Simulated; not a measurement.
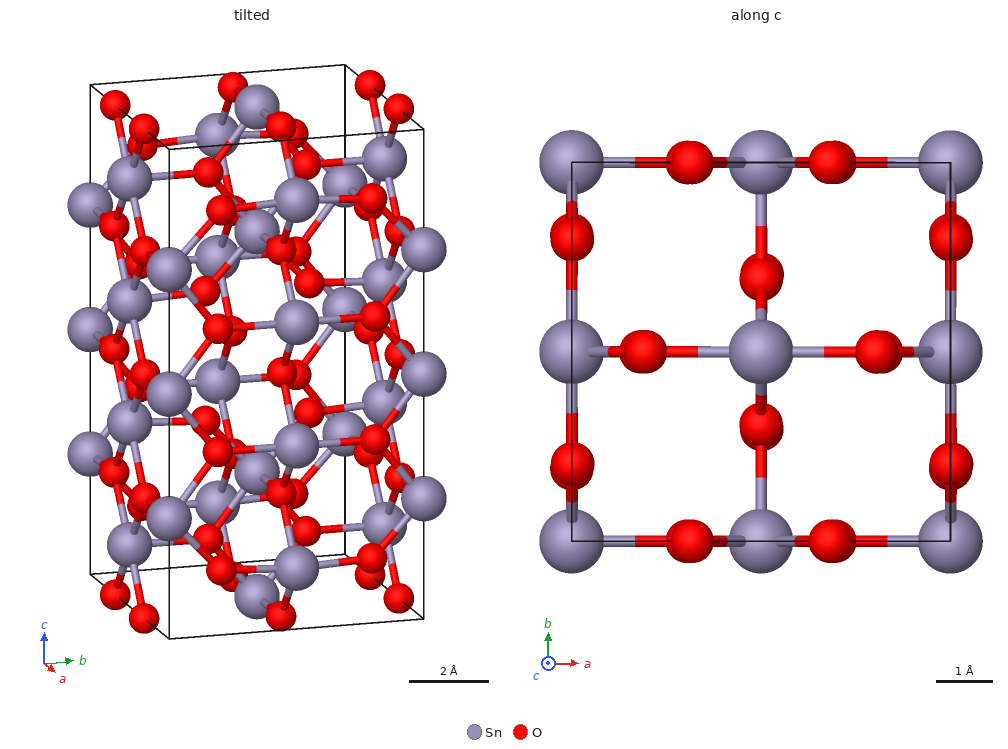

Structure drawing (ball-and-stick), viewed slightly off an axis and along the c axis. Lines trace the edges of the drawn cell (a repeat of the simulation cell).

The cell is given by a = 6.827 Å, b = 6.827 Å, c = 12.953 Å, α = 90.00°, β = 90.00°, γ = 90.02°.

A stick is drawn for O–Sn up to 2.61 Å (cut-off distances).

The composition is Sn7O16.

Q: How many neighbours does Sn have, and of what kind?

A: Each Sn has six O in a distorted octahedral arrangement at about 2.0 to 2.1 Å.

Q: Describe the connectivity.

A: The bonds build a three-dimensional framework.

It goes back to a structure listed in the Materials Project, repeated into a supercell with a point defect put in. The atoms were relaxed in a fixed cell with DFT PBE, scalar-relativistic, plane waves, PAW.

Timing: the PBE relaxation behind this (23 atoms in its input) took 14 min of wall time on 4 threads of Arm Neoverse V1, with a peak memory of 1.3 GiB. The host was shared, so the time is rough. The program was a development build.
